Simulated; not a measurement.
# Single-point calculation, with input and output: Ta5Si3

The run: single-point calculation of Ta5Si3 (P6₃/mcm, 16 atoms in the cell). Method and program: DFT PBE, scalar-relativistic, plane waves, PAW, no spin polarisation.

The structure derives from a Materials Project entry. It belongs to a series of runs on one base structure; here: structure listed in a database for this formula (P6_3/mcm, No. 193). Figures and captions count atoms from 1; the log counts them from 0 in places.

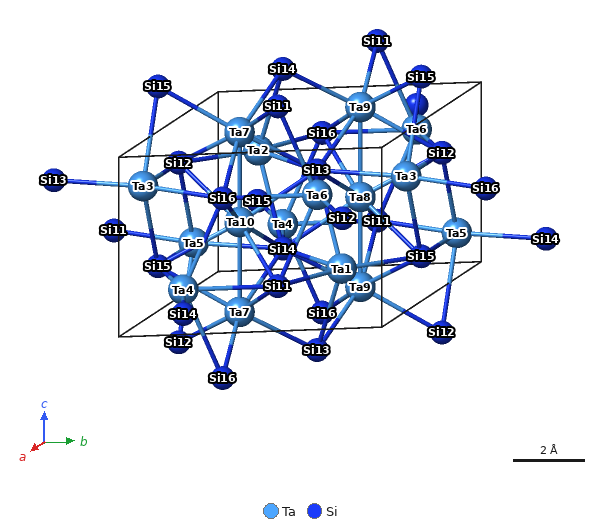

**Figure 1.** The structure (ball-and-stick view of the cell of the calculation, seen slightly off an axis; bonded neighbours outside the cell are drawn too; atoms are numbered from 1 in the order of the input).

### The input
```yaml
crystal:
  lattice:
    - [7.5293561861, 0.0, 0.0]
    - [-3.7646780931, 6.5206137313, 0.0]
    - [0.0, 0.0, 5.279797]
  atoms:
    - { symbol: Ta, position: [0.754207, 0.754207, 0.25] }
    - { symbol: Ta, position: [0.245793, 0.245793, 0.75] }
    - { symbol: Ta, position: [0.754207, 0.0, 0.75] }
    - { symbol: Ta, position: [0.0, 0.245793, 0.25] }
    - { symbol: Ta, position: [0.245793, 0.0, 0.25] }
    - { symbol: Ta, position: [0.0, 0.754207, 0.75] }
    - { symbol: Ta, position: [0.66666667, 0.33333333, 0.0] }
    - { symbol: Ta, position: [0.33333333, 0.66666667, 0.5] }
    - { symbol: Ta, position: [0.33333333, 0.66666667, 0.0] }
    - { symbol: Ta, position: [0.66666667, 0.33333333, 0.5] }
    - { symbol: Si, position: [0.0, 0.604569, 0.25] }
    - { symbol: Si, position: [0.395431, 0.0, 0.75] }
    - { symbol: Si, position: [0.604569, 0.604569, 0.75] }
    - { symbol: Si, position: [0.395431, 0.395431, 0.25] }
    - { symbol: Si, position: [0.604569, 0.0, 0.25] }
    - { symbol: Si, position: [0.0, 0.395431, 0.75] }
basis:
  ecutwfc: 420
kpoints:
  mp_grid: { grid: [3, 3, 4] }
hamiltonian:
  xc: pbe
scf:
  occupations: { method: gaussian, width: 0.1 }
  lower_state_search: "off"
output:
  forces: true
  stress: true
  eigenvalues: true
```

Machine: 1 thread of Arm Neoverse V2, 128 GiB of memory available, shared host.

Launch command:
```bash
dft run input.yaml --threads 1 --pin off --max-ram 2560MiB --backend cpu --events-out ev --progress --plain --runs-dir out
```

### Log
```
Engine: dft, aarch64-unknown-linux-gnu
Pseudopotentials: kind: paw
Pseudopotential: Ta, paw, valence charge 13, recommended cutoff 420 eV (normal), Ta.paw
Pseudopotential: Si, paw, valence charge 4, recommended cutoff 420 eV (normal), Si.paw
Functional definition: PBE
  parameter kappa = 0.804
  parameter beta = 0.06672455060314922
  exchange = pbe_x(kappa = kappa, mu = beta*pi^2/3)
  correlation = pbe_c(beta = beta)
Crystal: 16 atoms, lattice volume = 259.217 Å³
Basis set: ecut = 420 eV, 5153 PW (Γ), exchange–correlation on 108×108×72 points (8 copies of the dense FFT grid, shifted against one another)
Bands: 93, of which v1, the nominal top of the filled ones, is band 77 counted from 1 (76 counted from 0)
Symmetry: 24 space group operations
Space group: P63/mcm (ITA 193), of the structure as read, at distance tolerance 6.4e-5 Å
k-points: 9 of 36
Non-local potential: Ta, projectors of the file, l = 0: 3, l = 1: 2, l = 2: 2, l = 3: 1
Non-local potential: Si, projectors of the file, l = 0: 2, l = 1: 2, l = 2: 2
PAW form: soft (Blöchl's): semilocal exchange-correlation on the pseudo side does not see the compensation charge
PAW one-centre angular grid: Ta, 590 points (default); XC on 64 Gauss nodes
PAW one-centre angular grid: Si, 110 points (default); XC on 64 Gauss nodes
Initial density: superposition of atomic densities (neutral atoms: chi_scale 0, normalization atom), corrected by the library's trained network
Initial wavefunctions: pseudopotential atomic-orbital guess
Functional: x = pbe(κ = 0.804, μ = 0.2195149727645171), c = pbe(β = 0.06672455060314922)
SCF iter   1: F=—  HF=-103145.557944 eV  |F-HF|=—  |Δ(HF+E_count)|=         —  Δρ=4.62e-3  dr2=7.34e-2  ethr=1.77e-3  ⟨swp⟩=6.1  Hψ=3395  notcnv=0
preconditioner: auto → Resta (q_TF=auto, 2.502 Å⁻¹)  ε∞=13.8  [insulator: Δε(μ)=0.119 eV  Ē_g=5.545 eV  σ=0.100 eV  W_gap=0.58  n_scr=58 (ndim 8)  ℏωp=19.8 eV  f_vac=0.000  D(μ)=6.76/eV (n_scr^D=44)  ε∞_Penn≈13.8]
SCF iter   2: F=—  HF=-103145.546276 eV  |F-HF|=—  |Δ(HF+E_count)|=   1.17e-2  Δρ=2.45e-3  dr2=1.87e-2  ethr=4.76e-5  ⟨swp⟩=1.9  Hψ=1064  notcnv=0
SCF iter   3: F=—  HF=-103145.543160 eV  |F-HF|=—  |Δ(HF+E_count)|=   3.12e-3  Δρ=4.76e-4  dr2=6.28e-4  ethr=1.21e-5  ⟨swp⟩=2.0  Hψ=1006  notcnv=0
automatic band count: iteration 3 solves 89 bands in place of 93: the levels show a gap, and the empty bands left out lie too high to hold charge; the band table lists the bands solved (type scf.n_extra_bands for more)
SCF iter   4: F=—  HF=-103145.543072 eV  |F-HF|=—  |Δ(HF+E_count)|=   8.86e-5  Δρ=1.17e-4  dr2=4.17e-5  ethr=4.08e-7  ⟨swp⟩=2.0  Hψ=1068  notcnv=0
SCF iter   5: F=—  HF=-103145.543087 eV  |F-HF|=—  |Δ(HF+E_count)|=   1.54e-5  Δρ=2.26e-5  dr2=1.66e-6  ethr=2.71e-8  ⟨swp⟩=2.0  Hψ=1023  notcnv=0
SCF iter   6: F=—  HF=-103145.543087 eV  |F-HF|=—  |Δ(HF+E_count)|=   1.59e-7  Δρ=5.08e-6  dr2=1.09e-7  ethr=1.08e-9  ⟨swp⟩=2.0  Hψ=1103  notcnv=0
SCF iter   7: F=-103145.543087 eV  HF=-103145.543087 eV  |F-HF|=1.21e-9  |Δ(HF+E_count)|=   9.92e-9  Δρ=7.69e-7  dr2=2.20e-9  ethr=6.49e-11  ⟨swp⟩=9.6  Hψ=2999  notcnv=0
SCF 1 converged in 7 iterations: F = -103145.543087 eV  dr2 = 2.20e-9
  greatest PAW one-centre occupation: 0.999 electrons in one spin orbital (limit 2), on the Ta atom at site 9 (counted from 0), in its partial waves of l = 0
```

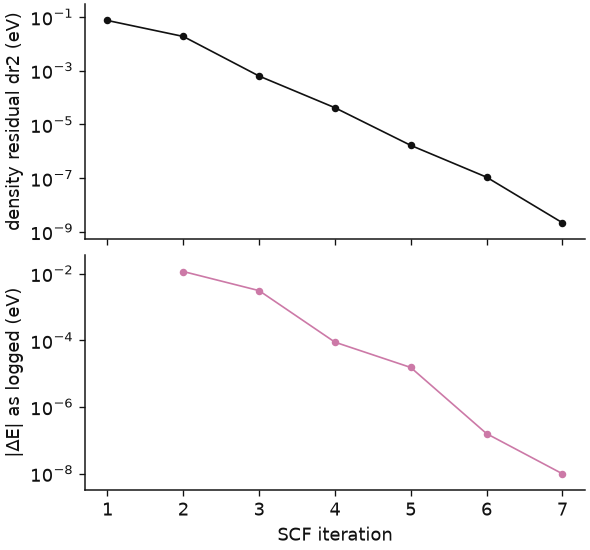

**Figure 2.** Convergence of the self-consistent field: density residual dr2 and size of the energy change against the SCF iteration. The residual falls at every step.

```
SCF converged after 7 iterations
Free energy (F): -103145.543087 eV
Harris-Foulkes:  -103145.543087 eV  (|F-HF|=1.21e-9)
Internal energy: -103145.508254 eV  (E = F + TS)
E sigma→0 (E₀):  -103145.525671 eV
Entropy (-TS):   -0.034833 eV (-2.177 meV/atom)
Fermi energy:    16.792477 eV
--- Per-component energies (eV) ---
  E_band       = -1103.289265
  E_kinetic    = 3922.439769
  E_local      = -6635.957944  (includes V_loc(G=0)·N_el)
  E_nonlocal   = 296.039760
  E_hartree    = 2399.954178
  E_xc         = -2528.074703
  E_vxc        = -2337.556252  (∫ρ·V_xc dr)
  E_paw        = -87044.663877  (= ΣΔE_a)
  E_vpaw       = -1148.163834  (= ΣTr[D̂ρ^β])
  E_aug_tail   = 0.001453  (compensation charges beyond the density's cutoff)
  E_ewald      = -13555.246890
  E_smearing   = -0.034833  (= −TS)
  E_closure    = 0.000000  (closes the sum)
  Σ components = -103145.543087   (vs F -103145.543087, Δ=0.00e0)
--- Forces (eV/Å), atoms counted from 1 ---
  atom   1  Ta    -0.01028272    -0.01781020     0.00000000
  atom   2  Ta     0.01028272     0.01781020     0.00000000
  atom   3  Ta    -0.02056545    -0.00000000     0.00000000
  atom   4  Ta    -0.01028272     0.01781020     0.00000000
  atom   5  Ta     0.02056545     0.00000000     0.00000000
  atom   6  Ta     0.01028272    -0.01781020     0.00000000
  atom   7  Ta    -0.00000000    -0.00000000     0.00000000
  atom   8  Ta     0.00000000     0.00000000     0.00000000
  atom   9  Ta     0.00000000    -0.00000000     0.00000000
  atom  10  Ta    -0.00000000     0.00000000     0.00000000
  atom  11  Si     0.00516326    -0.00894303     0.00000000
  atom  12  Si     0.01032652     0.00000000     0.00000000
  atom  13  Si    -0.00516326    -0.00894303     0.00000000
  atom  14  Si     0.00516326     0.00894303     0.00000000
  atom  15  Si    -0.01032652    -0.00000000     0.00000000
  atom  16  Si    -0.00516326     0.00894303     0.00000000
  max |Σ_I F_I| component: 2.08e-17 eV/Å
--- Stress (GPa, compression-positive) ---
       -0.775075       0.000000       0.000000
        0.000000      -0.775075       0.000000
        0.000000       0.000000      -0.215870
  P = ⅓ Tr σ = -0.5887 GPa (-5.887 kbar)
--- Band table (eV; the first three rows and the last of 9) ---
  k-point 0: bands = ["-51.0911", "-51.0770", "-51.0770", "-51.0699", "-51.0668", "-51.0668", "-50.7018", "-50.7014", "-50.5689", "-50.5688", "-18.0439", "-18.0435", "-17.7526", "-17.7526", "-17.7489", "-17.6756", "-17.6756", "-17.6588", "-17.6588", "-17.6584", "-17.6428", "-17.5628", "-17.5299", "-17.5299", "-17.5117", "-17.5117", "-17.5076", "-17.5076", "-17.4992", "-17.4274", "-17.2981", "-17.2981", "-17.2836", "-17.2836", "-17.1692", "-17.1692", "-17.1661", "-17.1661", "-16.4105", "-16.4099", "5.3330", "7.7583", "7.7583", "8.6283", "8.6283", "9.0697", "9.9560", "11.0590", "11.3728", "11.3728", "11.8909", "11.9823", "11.9823", "12.7106", "12.7106", "13.3918", "13.3918", "13.8647", "13.9273", "14.1625", "14.1625", "14.2782", "14.2831", "14.2831", "14.3626", "14.3907", "14.3907", "14.9588", "14.9590", "14.9590", "14.9935", "15.2273", "16.1390", "16.1390", "16.6564", "16.7077", "16.7077", "16.8987", "17.2405", "17.2405", "17.7510", "18.6875", "18.6875", "18.8720", "18.8720", "19.2560", "19.2560", "19.5278", "19.5278"]
  k-point 1: bands = ["-51.0879", "-51.0755", "-51.0755", "-51.0730", "-51.0683", "-51.0683", "-50.6824", "-50.6821", "-50.5885", "-50.5884", "-17.8457", "-17.8412", "-17.7840", "-17.7840", "-17.7207", "-17.7207", "-17.7076", "-17.6605", "-17.6282", "-17.5872", "-17.5872", "-17.5498", "-17.5231", "-17.5231", "-17.5035", "-17.5035", "-17.5028", "-17.4862", "-17.4862", "-17.4646", "-17.2870", "-17.2870", "-17.2761", "-17.2761", "-17.1941", "-17.1941", "-17.1933", "-17.1933", "-16.6657", "-16.6649", "5.7247", "7.9565", "7.9565", "8.1441", "8.6767", "8.6767", "10.4798", "11.0500", "11.0500", "11.8967", "11.8967", "11.9348", "12.3542", "13.0655", "13.1605", "13.1605", "13.4322", "13.4322", "13.8881", "13.9391", "13.9391", "14.0686", "14.1809", "14.1809", "14.3039", "14.3039", "14.5581", "14.8300", "14.9523", "14.9523", "15.5031", "15.8555", "16.0339", "16.3354", "16.3354", "16.6311", "16.6311", "16.8753", "17.4914", "17.4914", "18.3636", "18.3636", "18.5763", "18.5763", "18.7152", "18.9244", "18.9244", "19.3730", "19.4458"]
  k-point 2: bands = ["-51.0804", "-51.0804", "-51.0719", "-51.0719", "-51.0719", "-51.0719", "-50.6356", "-50.6356", "-50.6355", "-50.6355", "-17.7786", "-17.7786", "-17.7786", "-17.7786", "-17.6823", "-17.6823", "-17.6058", "-17.6058", "-17.5444", "-17.5444", "-17.5053", "-17.5053", "-17.5053", "-17.5053", "-17.5016", "-17.5016", "-17.5016", "-17.5016", "-17.2490", "-17.2490", "-17.2490", "-17.2490", "-17.2442", "-17.2442", "-17.2442", "-17.2442", "-17.2415", "-17.2415", "-17.2331", "-17.2331", "6.7702", "6.7702", "8.4231", "8.4231", "8.4231", "8.4231", "11.2768", "11.2768", "11.2768", "11.2768", "11.7011", "11.7011", "13.0847", "13.0847", "13.4236", "13.4236", "13.4236", "13.4236", "13.4315", "13.4315", "14.0802", "14.0802", "14.0802", "14.0802", "14.5884", "14.5884", "14.5884", "14.5884", "14.6604", "14.6604", "16.3828", "16.3828", "16.4431", "16.4431", "16.4431", "16.4431", "16.6008", "16.6008", "18.0315", "18.0315", "18.0315", "18.0315", "18.5484", "18.5484", "18.5484", "18.5484", "18.9863", "18.9863", "19.3271"]
  k-point 8: bands = ["-51.0801", "-51.0801", "-51.0721", "-51.0721", "-51.0721", "-51.0721", "-50.6355", "-50.6355", "-50.6355", "-50.6355", "-17.7529", "-17.7529", "-17.7529", "-17.7529", "-17.6847", "-17.6847", "-17.6235", "-17.6235", "-17.5800", "-17.5800", "-17.5200", "-17.5200", "-17.5200", "-17.5200", "-17.5012", "-17.5012", "-17.5012", "-17.5012", "-17.2453", "-17.2453", "-17.2425", "-17.2425", "-17.2405", "-17.2405", "-17.2405", "-17.2405", "-17.2295", "-17.2295", "-17.2295", "-17.2295", "7.6567", "7.6567", "7.6567", "7.6567", "7.9248", "7.9248", "10.9638", "10.9638", "11.4958", "11.4958", "11.4958", "11.4958", "13.3962", "13.3962", "13.3962", "13.3962", "13.4923", "13.4923", "14.1408", "14.1408", "14.1408", "14.1408", "14.4118", "14.4118", "15.0959", "15.0959", "15.0959", "15.0959", "15.1722", "15.1722", "15.5240", "15.5240", "16.3554", "16.3554", "16.3554", "16.3554", "16.6463", "16.6463", "17.4968", "17.4968", "17.8027", "17.8027", "17.8134", "17.8134", "17.8135", "17.8135", "18.3196", "18.3196", "18.3196"]
```

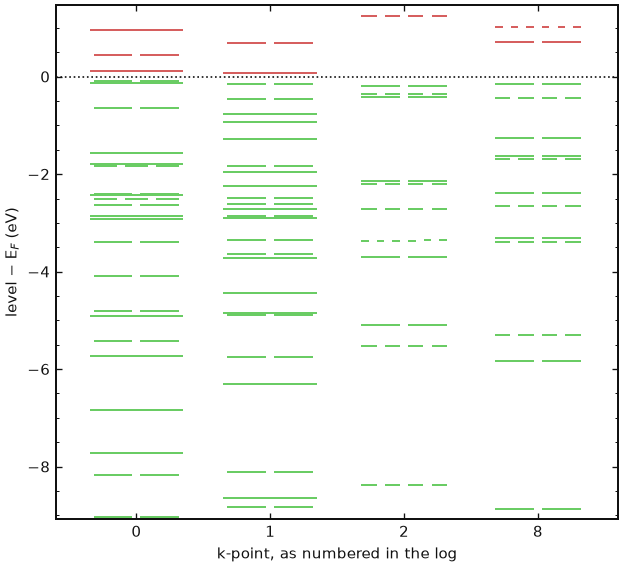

**Figure 3.** Kohn–Sham levels near the Fermi level (dotted) at the few k-points that the log prints; levels within 0.02 eV of each other stand side by side. The system is metallic on the full mesh.

### Summary

```tsv
quantity	value
outcome	converged
space group (tolerance 0.01 Å)	P6₃/mcm (193)
electrons treated	154
free energy	−103145.5431 eV
Fermi energy	16.792 eV
gap on the k-point mesh	none (metallic)
pressure	−0.59 GPa
largest force (length of the vector)	0.021 eV/Å
wall time	15 s
peak memory	0.58 GiB
```

### Notes

Spin–orbit coupling is left out, which matters for Ta.
